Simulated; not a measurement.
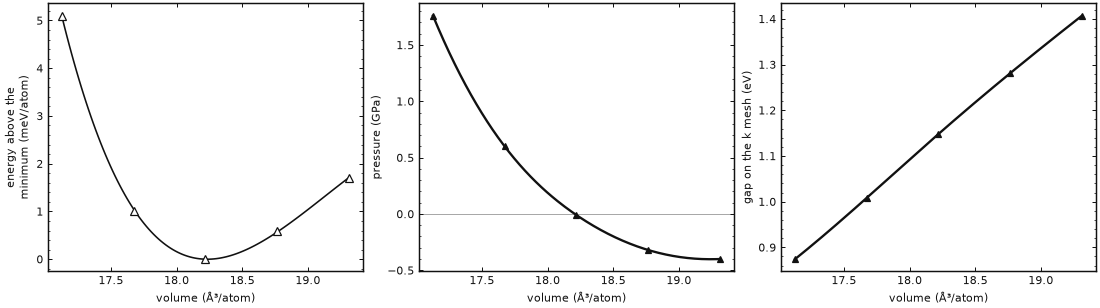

Plotted: energy above the minimum, pressure and gap on the k mesh against volume for WS₂, space group R3m (No. 160).

Cell as given: a = 6.625 Å, b = 6.625 Å, c = 6.625 Å, α = 27.49°, β = 27.49°, γ = 27.49°; 3 atoms.

Method: third-order Birch-Murnaghan fit to density functional energies at scaled volumes of the given relaxed cell, shape and atoms relaxed at each volume (as far as symmetry leaves them free); energies count from the fitted minimum; plane waves with PAW datasets, Γ-centred k mesh. Level: PBEsol, no spin polarisation.

- wave cutoff: 420 eV
- k mesh: 12×12×12
- occupations: Gaussian
- smearing width: 0.02 eV

Tabulate the plotted points.

| volume (Å³/atom) | energy above the minimum (meV/atom) | pressure (GPa) | gap on the k mesh (eV) |
| --- | --- | --- | --- |
| 17.127 | 5.1 | 1.76 | 0.874 |
| 17.673 | 1.0 | 0.60 | 1.008 |
| 18.220 | 0.0 | −0.01 | 1.148 |
| 18.766 | 0.6 | −0.32 | 1.281 |
| 19.313 | 1.7 | −0.40 | 1.407 |

Note: pressure derivative unusual.

Wall times with 3 atoms in the input, where recorded: PBEsol cell relaxation, 30 s on 4 threads of Arm Neoverse V2; PBEsol fixed-volume relaxation (4 runs), 77 s to 2.2 min each on one thread of Arm Neoverse V1. Each time covers all that its run computed. The hosts were shared with other jobs. The program was a development build.
